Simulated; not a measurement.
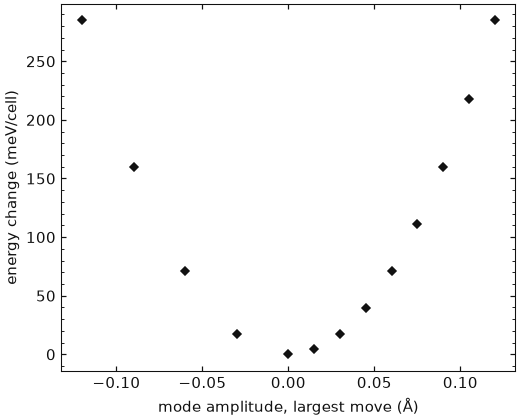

The plot gives the computed energy change against mode amplitude for GaP, space group P6_3mc (No. 186).

Structure:
```xyz
4
Lattice="3.8811 0.0000 0.0000 -1.9405 3.3611 0.0000 0.0000 0.0000 6.3938" Properties=species:S:1:pos:R:3 pbc="T T T"
Ga    1.9405    1.1204    3.1966
Ga    0.0000    2.2408    6.3935
P     1.9405    1.1204    5.5885
P     0.0000    2.2408    2.3916
```

Displacement pattern for amplitude 1 (x, y, z for each atom, in the order of the cell):
```csv
atom,x,y,z
Ga1,-0.31,-0.31,0.00
Ga2,-0.31,-0.31,0.00
P3,0.71,0.71,0.00
P4,0.71,0.71,0.00
```

Method: a normal mode of the cell frozen into a crystal at growing amplitude, by plane-wave density functional theory with PAW datasets, free energies less that of the undisturbed cell, pressure positive in compression; scalar-relativistic. Level: PBE, no spin polarisation.

wave cutoff 420 eV; k mesh 12×12×4; occupations Gaussian; smearing width 0.05 eV; k shift (0, 0, 0) (mesh steps); start relaxed.

The points at mode amplitude −0.09, −0.03, 0.06 and 0.12 follow from computed ones by symmetry.

From this curve and the settings, what does the calculation give for the force along the mode, pressure and gap on the k mesh at the same points?

The force along the mode falls from 4.77 eV/Å at mode amplitude −0.120 Å to −4.77 eV/Å at 0.120 Å, and changes sign near 0.000 Å. The pressure goes from 1.018 GPa at mode amplitude −0.120 Å to 1.018 GPa at 0.120 Å, not monotonically, with a low of 0.039 GPa at 0.000 Å. The gap on the k mesh stays open and runs from 1.010 eV at mode amplitude −0.120 Å to 1.010 eV at 0.120 Å, with its largest value, 1.287 eV, at 0.000 Å.

```tsv
mode amplitude, largest move (Å)	force along the mode (eV/Å)	pressure (GPa)	gap on the k mesh (eV)
-0.120	4.77	1.018	1.010
-0.090	3.56	0.586	1.095
-0.060	2.37	0.281	1.179
-0.030	1.18	0.100	1.252
0.000	0.00	0.039	1.287
0.015	-0.59	0.054	1.277
0.030	-1.18	0.100	1.252
0.045	-1.77	0.175	1.218
0.060	-2.37	0.281	1.179
0.075	-2.96	0.418	1.138
0.090	-3.56	0.586	1.095
0.105	-4.17	0.786	1.053
0.120	-4.77	1.018	1.010
```

Timing: 9 of the runs behind this (PBE single point; inputs of 4 atoms) took 17 to 67 s of wall time each (median 44 s), on 2 threads of Intel Xeon at 2.5 GHz (Skylake/Cascade Lake). Launch command: `dft run input.yaml --threads 2 --pin off --max-ram 5120MiB --backend cpu --events-out ev --progress --plain --runs-dir out`. The hosts were shared, and the program was a development build.
